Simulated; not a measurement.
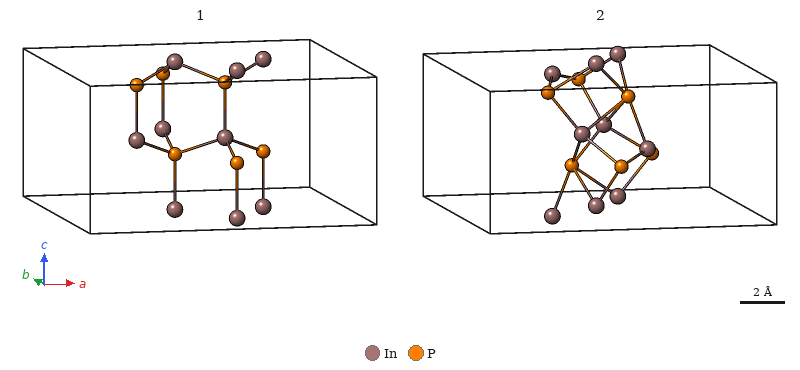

Two geometries of a wire of composition InP, drawn at one scale. One is the start of a relaxation, the other its converged end. The picture is a ball-and-stick view of the cell of the calculation, with the vacuum cut short, seen slightly off an axis.

Computed with DFT PBE, scalar-relativistic, plane waves, PAW. (plane-wave cutoff 420 eV; k-point mesh 1 × 1 × 5; occupations gaussian; smearing width 0.05 eV; collinear spin; cell relaxed at fixed a, b, alpha, beta, gamma; force threshold 0.02 eV/Å; at most 45 steps)

Q: Which one is relaxed?

A: Structure 2 is the relaxed one. Case: wire along [0 0 1], 12 atoms a period. After 21 accepted moves (24 points after the start) the energy has fallen by 6.589 eV per cell of the calculation. The largest force component goes from 0.73 to 0.0017 eV/Å. The line search rejected the trial steps at points 13, 20 of the run, counted from 0. At 1 point the geometry stayed and the basis and grid were re-selected for the new cell (energy shift of 2.3 meV per cell of the calculation at most each time). The largest moves relative to the centre of the atoms, 2.17 Å, are those of In atoms. By element the largest moves are In 2.17 Å, P 0.75 Å. Along the periodic axis the drawn cell goes c 6.905 → 6.652 Å (−3.7 %). Among the contacts that change: In–P 4.933 → 2.612 Å, In–P 4.938 → 2.919 Å, In–P 2.578 → 3.779 Å, In–P 2.578 → 2.653 Å. New near contacts form, among them: In–P (4.93 → 2.61 Å), In–P (4.94 → 2.92 Å). Near contacts open, among them: In–P (2.58 → 3.78 Å). Bond angles that change, for instance: P–In–P 109.3° → 145.9°, In–P–In 109.6° → 138.1°, In–P–In 109.3° → 82.0°. The program noted that the starting moments weren't kept. The run took 20 min on 4 threads of Arm Neoverse V1, with other jobs on the host, peak memory 2.9 GiB.
